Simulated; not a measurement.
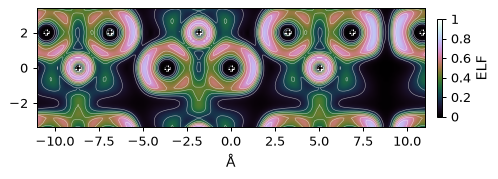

The electron localisation function on a plane through atoms (crosses mark nuclei in the plane).

The calculation used DFT PBE+D3(BJ), scalar-relativistic, plane waves, PAW.

Candidates:
A. NbN (slab), a = 6.20 Å, b = 6.20 Å, c = 20.38 Å, α = 90.00°, β = 90.00°, γ = 90.00°. Relaxed with some atoms held in place (force components of up to 1.2 eV/Å remain on those).
B. MoSe2 (slab), a = 6.57 Å, b = 6.57 Å, c = 19.34 Å, α = 90.00°, β = 90.00°, γ = 120.00°. Computed without spin polarisation.
C. Te2W, a = 3.50 Å, b = 3.50 Å, c = 21.36 Å, α = 90.00°, β = 90.00°, γ = 120.00°. Space group P-6m2; a structure from a database of computed crystals, not necessarily the ambient phase.

Which candidate gave the map?

Answer. Candidate C: Te2W on the (110) plane of the conventional cell, which holds Te and W. Te–W (2.72 Å): the ELF is about 0.60 at the midpoint.

Timing: 3 timed runs behind this (inputs of 9 to 24 atoms) took 35 s to 1.7 min of wall time each, on 4 threads of various Arm Neoverse and Intel Xeon processors. The hosts were shared, so the times are rough. The program was a development build.
